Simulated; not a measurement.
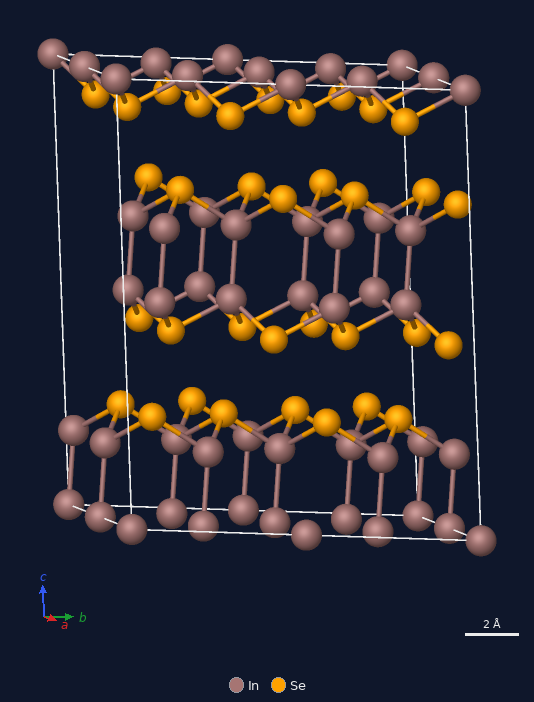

Fig. 1: The structure (ball-and-stick view of the cell of the calculation, seen slightly off an axis). An atom can appear more than once, as a periodic image.

# Single-point calculation, with input and output: InSe (part 1 of 2)

System: InSe (64 atoms in the cell).
Method: DFT PBE, scalar-relativistic, plane waves, PAW, no spin polarisation.

The structure derives from an entry of the Crystallography Open Database.

### Log
```
Warning: the atoms were moved onto the symmetric positions of the space group found under crystal.symmetry.tolerance 1.0e-5 (fractional; no operation is sought that the atoms, as they stand in a round, miss by more than twice it, and no atom is moved by as much as it), and the run uses the moved positions. Before a round's move an operation carried an atom to 6.81e-5 Å from where it should land, the largest such distance. Atom 49 (counting from 0) moved farthest, by 6.39e-5 Å; the longest move in fractions of the cell, of whichever atom, is 0.39 of the tolerance, in 1 round. To run the atoms as typed, lower crystal.symmetry.tolerance until the operations that they miss are no longer found, or set crystal.symmetry.detect: false (a key that needs symmetry detection or time reversal refuses this as the deck is read). The positions used, in the order of the run's atom list: position: [0.0, 0.0, 0.0]; position: [0.5, 0.0, 0.0]; position: [0.25, 0.25, 0.0]; position: [0.375, 0.125, 0.5]; position: [0.75, 0.25, 0.0]; position: [0.875, 0.125, 0.5]; position: [0.5, 0.5, 0.0]; position: [0.625, 0.375, 0.5]; position: [0.0, 0.5, 0.0]; position: [0.125, 0.375, 0.5]; position: [0.75, 0.75, 0.0]; position: [0.875, 0.625, 0.5]; position: [0.25, 0.75, 0.0]; position: [0.375, 0.625, 0.5]; position: [0.125, 0.875, 0.5]; position: [0.625, 0.875, 0.5]; position: [0.041775, 0.013925, 0.1671]; position: [0.541775, 0.013925, 0.1671]; position: [0.291775, 0.263925, 0.1671]; position: [0.416775, 0.138925, 0.6671]; position: [0.791775, 0.263925, 0.1671]; position: [0.916775, 0.138925, 0.6671]; position: [0.541775, 0.513925, 0.1671]; position: [0.666775, 0.388925, 0.6671]; position: [0.041775, 0.513925, 0.1671]; position: [0.166775, 0.388925, 0.6671]; position: [0.791775, 0.763925, 0.1671]; position: [0.916775, 0.638925, 0.6671]; position: [0.291775, 0.763925, 0.1671]; position: [0.416775, 0.638925, 0.6671]; position: [0.166775, 0.888925, 0.6671]; position: [0.666775, 0.888925, 0.6671]; position: [0.23118725, 0.07706224999999996, 0.924749]; position: [0.73118725, 0.07706224999999996, 0.924749]; position: [0.48118725, 0.32706224999999994, 0.924749]; position: [0.60618725, 0.20206224999999997, 0.42474900000000004]; position: [0.98118725, 0.32706224999999994, 0.924749]; position: [0.10618725000000001, 0.20206224999999997, 0.42474900000000004]; position: [0.73118725, 0.57706225, 0.924749]; position: [0.85618725, 0.45206225, 0.42474900000000004]; position: [0.23118725, 0.57706225, 0.924749]; position: [0.35618725, 0.45206225, 0.42474900000000004]; position: [0.98118725, 0.82706225, 0.924749]; position: [0.10618725000000001, 0.70206225, 0.42474900000000004]; position: [0.48118725, 0.82706225, 0.924749]; position: [0.60618725, 0.70206225, 0.42474900000000004]; position: [0.35618725, 0.95206225, 0.42474900000000004]; position: [0.85618725, 0.95206225, 0.42474900000000004]; position: [0.3105370625, 0.10351206250000004, 0.24214825]; position: [0.8105370625, 0.10351206250000004, 0.24214825]; position: [0.5605370625, 0.35351206250000006, 0.24214825]; position: [0.6855370625, 0.22851206250000003, 0.7421482500000001]; position: [0.06053706250000005, 0.35351206250000006, 0.24214825]; position: [0.18553706250000004, 0.22851206250000003, 0.7421482500000001]; position: [0.8105370625, 0.6035120625, 0.24214825]; position: [0.9355370625, 0.4785120625, 0.7421482500000001]; position: [0.3105370625, 0.6035120625, 0.24214825]; position: [0.4355370625, 0.4785120625, 0.7421482500000001]; position: [0.06053706250000005, 0.8535120625, 0.24214825]; position: [0.18553706250000004, 0.7285120625, 0.7421482500000001]; position: [0.5605370625, 0.8535120625, 0.24214825]; position: [0.6855370625, 0.7285120625, 0.7421482500000001]; position: [0.4355370625, 0.9785120625, 0.7421482500000001]; position: [0.9355370625, 0.9785120625, 0.7421482500000001];
Engine: dft, aarch64-unknown-linux-gnu
Pseudopotentials: kind: paw
Pseudopotential: In, paw, valence charge 13, recommended cutoff 420 eV (normal), In.paw
Pseudopotential: Se, paw, valence charge 16, recommended cutoff 420 eV (normal), Se.paw
Functional definition: PBE
  parameter kappa = 0.804
  parameter beta = 0.06672455060314922
  exchange = pbe_x(kappa = kappa, mu = beta*pi^2/3)
  correlation = pbe_c(beta = beta)
Crystal: 64 atoms, lattice volume = 1871.169 Å³
Basis set: ecut = 420 eV, 36627 PW (Γ), exchange–correlation on 108×192×240 points (8 copies of the dense FFT grid, shifted against one another)
Bands: 557, of which v1, the nominal top of the filled ones, is band 464 counted from 1 (463 counted from 0)
Symmetry: 16 space group operations
Space group: R3m (ITA 160), of the structure as read, at distance tolerance 1.2e-4 Å
k-points: 2
Non-local potential: In, projectors of the file, l = 0: 2, l = 1: 2, l = 2: 2, l = 3: 2
Non-local potential: Se, projectors of the file, l = 0: 2, l = 1: 2, l = 2: 3, l = 3: 1
PAW form: soft (Blöchl's): semilocal exchange-correlation on the pseudo side does not see the compensation charge
PAW one-centre angular grid: In, 590 points (default); XC on 64 Gauss nodes
PAW one-centre angular grid: Se, 590 points (default); XC on 64 Gauss nodes
Initial density: superposition of atomic densities (neutral atoms: chi_scale 0, normalization atom), corrected by the library's trained network
Initial wavefunctions: pseudopotential atomic-orbital guess
Functional: x = pbe(κ = 0.804, μ = 0.2195149727645171), c = pbe(β = 0.06672455060314922)
SCF iter   1: F=—  HF=-354173.225578 eV  |F-HF|=—  |Δ(HF+E_count)|=         —  Δρ=1.36e-3  dr2=1.13e-1  ethr=1.77e-3  ⟨swp⟩=5.5  Hψ=4204  notcnv=0  defer=45
preconditioner: auto → Resta (q_TF=auto, 2.427 Å⁻¹)  ε∞=3.3  [insulator: Δε(μ)=0.436 eV  Ē_g=13.908 eV  σ=0.050 eV  W_gap=1.00  n_scr=450 (ndim 8)  ℏωp=21.2 eV  f_vac=0.086  D(μ)=0.00/eV (n_scr^D=0)  ε∞_Penn≈3.3]
SCF iter   2: F=—  HF=-354173.206043 eV  |F-HF|=—  |Δ(HF+E_count)|=   1.95e-2  Δρ=4.95e-4  dr2=4.25e-3  ethr=1.22e-5  ⟨swp⟩=2.0  Hψ=1890  notcnv=0  defer=90
SCF iter   3: F=—  HF=-354173.208369 eV  |F-HF|=—  |Δ(HF+E_count)|=   2.33e-3  Δρ=2.56e-4  dr2=1.19e-3  ethr=4.58e-7  ⟨swp⟩=3.0  Hψ=1880  notcnv=0  defer=56
automatic band count: iteration 3 solves 538 bands in place of 557: the levels show a gap, and the empty bands left out lie too high to hold charge; the band table lists the bands solved (type scf.n_extra_bands for more)
SCF iter   4: F=—  HF=-354173.209866 eV  |F-HF|=—  |Δ(HF+E_count)|=   1.50e-3  Δρ=4.76e-5  dr2=7.16e-5  ethr=1.28e-7  ⟨swp⟩=2.0  Hψ=1816  notcnv=0  defer=56
SCF iter   5: F=—  HF=-354173.210226 eV  |F-HF|=—  |Δ(HF+E_count)|=   3.60e-4  Δρ=2.30e-5  dr2=1.49e-5  ethr=7.72e-9  ⟨swp⟩=2.0  Hψ=1880  notcnv=0  defer=56
SCF iter   6: F=—  HF=-354173.210245 eV  |F-HF|=—  |Δ(HF+E_count)|=   1.93e-5  Δρ=7.70e-6  dr2=1.56e-6  ethr=1.60e-9  ⟨swp⟩=2.0  Hψ=1781  notcnv=0  defer=56
SCF iter   7: F=—  HF=-354173.210248 eV  |F-HF|=—  |Δ(HF+E_count)|=   3.00e-6  Δρ=2.03e-6  dr2=1.07e-7  ethr=1.68e-10  ⟨swp⟩=3.0  Hψ=2006  notcnv=0  defer=56
SCF iter   8: F=-354173.210248 eV  HF=-354173.210248 eV  |F-HF|=9.90e-10  |Δ(HF+E_count)|=   1.37e-7  Δρ=7.27e-7  dr2=1.58e-8  ethr=1.08e-11  ⟨swp⟩=9.5  Hψ=4303  notcnv=0
SCF 1 converged in 8 iterations: F = -354173.210248 eV  dr2 = 1.58e-8
  greatest PAW one-centre occupation: 1.000 electrons in one spin orbital (limit 2), on the Se atom at site 63 (counted from 0), in its partial waves of l = 2
```

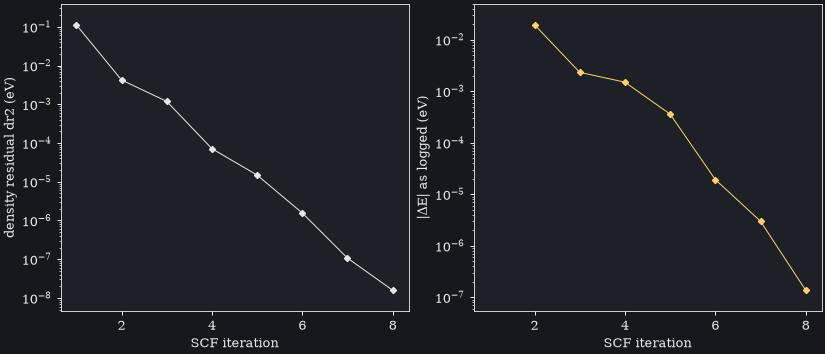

Fig. 2: Convergence of the self-consistent field: density residual dr2 and size of the energy change against the SCF iteration. The residual falls at every step.

```
SCF converged after 8 iterations
Free energy (F): -354173.210248 eV
Harris-Foulkes:  -354173.210248 eV  (|F-HF|=9.90e-10)
Internal energy: -354173.210248 eV  (E = F + TS)
E sigma→0 (E₀):  -354173.210248 eV
Fermi energy:    7.505868 eV
--- Per-component energies (eV) ---
  E_band       = -14595.864525
  E_kinetic    = 11578.341455
  E_local      = -126689.604170  (includes V_loc(G=0)·N_el)
  E_nonlocal   = -7313.826816
  E_hartree    = 58428.369265
  E_xc         = -10224.815861
  E_vxc        = -6319.256648  (∫ρ·V_xc dr)
  E_paw        = -194124.442779  (= ΣΔE_a)
  E_vpaw       = -2708.237742  (= ΣTr[D̂ρ^β])
  E_aug_tail   = -0.018489  (compensation charges beyond the density's cutoff)
  E_ewald      = -85827.212853
  E_smearing   = -0.000000  (= −TS)
  E_closure    = 0.000000  (closes the sum)
  Σ components = -354173.210248   (vs F -354173.210248, Δ=0.00e0)
--- Forces (eV/Å), atoms counted from 1 ---
  atom   1  In    -0.00792749     0.00136452     0.35933514
  atom   2  In    -0.00792749     0.00136452     0.35933514
  atom   3  In    -0.00792749     0.00136452     0.35933514
  atom   4  In    -0.00792749     0.00136452     0.35933514
  atom   5  In    -0.00792749     0.00136452     0.35933514
  atom   6  In    -0.00792749     0.00136452     0.35933514
  atom   7  In    -0.00792749     0.00136452     0.35933514
  atom   8  In    -0.00792749     0.00136452     0.35933514
  atom   9  In    -0.00792749     0.00136452     0.35933514
  atom  10  In    -0.00792749     0.00136452     0.35933514
  atom  11  In    -0.00792749     0.00136452     0.35933514
  atom  12  In    -0.00792749     0.00136452     0.35933514
  atom  13  In    -0.00792749     0.00136452     0.35933514
  atom  14  In    -0.00792749     0.00136452     0.35933514
  atom  15  In    -0.00792749     0.00136452     0.35933514
  atom  16  In    -0.00792749     0.00136452     0.35933514
  atom  17  In    -0.00815799     0.00224688    -0.37142336
  atom  18  In    -0.00815799     0.00224688    -0.37142336
  atom  19  In    -0.00815799     0.00224688    -0.37142336
  atom  20  In    -0.00815799     0.00224688    -0.37142336
  atom  21  In    -0.00815799     0.00224688    -0.37142336
  atom  22  In    -0.00815799     0.00224688    -0.37142336
  atom  23  In    -0.00815799     0.00224688    -0.37142336
  atom  24  In    -0.00815799     0.00224688    -0.37142336
  atom  25  In    -0.00815799     0.00224688    -0.37142336
  atom  26  In    -0.00815799     0.00224688    -0.37142336
  atom  27  In    -0.00815799     0.00224688    -0.37142336
  atom  28  In    -0.00815799     0.00224688    -0.37142336
  atom  29  In    -0.00815799     0.00224688    -0.37142336
  atom  30  In    -0.00815799     0.00224688    -0.37142336
  atom  31  In    -0.00815799     0.00224688    -0.37142336
  atom  32  In    -0.00815799     0.00224688    -0.37142336
  atom  33  Se     0.00649201    -0.00012860    -0.24989324
  atom  34  Se     0.00649201    -0.00012860    -0.24989324
  atom  35  Se     0.00649201    -0.00012860    -0.24989324
  atom  36  Se     0.00649201    -0.00012860    -0.24989324
  atom  37  Se     0.00649201    -0.00012860    -0.24989324
  atom  38  Se     0.00649201    -0.00012860    -0.24989324
  atom  39  Se     0.00649201    -0.00012860    -0.24989324
  atom  40  Se     0.00649201    -0.00012860    -0.24989324
  atom  41  Se     0.00649201    -0.00012860    -0.24989324
  atom  42  Se     0.00649201    -0.00012860    -0.24989324
  atom  43  Se     0.00649201    -0.00012860    -0.24989324
  atom  44  Se     0.00649201    -0.00012860    -0.24989324
  atom  45  Se     0.00649201    -0.00012860    -0.24989324
  atom  46  Se     0.00649201    -0.00012860    -0.24989324
  atom  47  Se     0.00649201    -0.00012860    -0.24989324
  atom  48  Se     0.00649201    -0.00012860    -0.24989324
  atom  49  Se     0.00959488    -0.00348353     0.26196499
  atom  50  Se     0.00959488    -0.00348353     0.26196499
  atom  51  Se     0.00959488    -0.00348353     0.26196499
  atom  52  Se     0.00959488    -0.00348353     0.26196499
  atom  53  Se     0.00959488    -0.00348353     0.26196499
  atom  54  Se     0.00959488    -0.00348353     0.26196499
  atom  55  Se     0.00959488    -0.00348353     0.26196499
  atom  56  Se     0.00959488    -0.00348353     0.26196499
  atom  57  Se     0.00959488    -0.00348353     0.26196499
  atom  58  Se     0.00959488    -0.00348353     0.26196499
  atom  59  Se     0.00959488    -0.00348353     0.26196499
  atom  60  Se     0.00959488    -0.00348353     0.26196499
  atom  61  Se     0.00959488    -0.00348353     0.26196499
  atom  62  Se     0.00959488    -0.00348353     0.26196499
  atom  63  Se     0.00959488    -0.00348353     0.26196499
  atom  64  Se     0.00959488    -0.00348353     0.26196499
  max |Σ_I F_I| component: 2.63e-4 eV/Å
--- Band table (eV) ---
```

Cost: the run behind this (64 atoms in its input) took 52 s on 8 threads of Arm Neoverse N1, with a peak memory of 8.5 GiB. Command: `dft run input.yaml --threads 8 --pin off --max-ram 16384MiB --backend cpu --events-out ev --progress --plain --runs-dir out`. The host was shared, and the program was a development build.
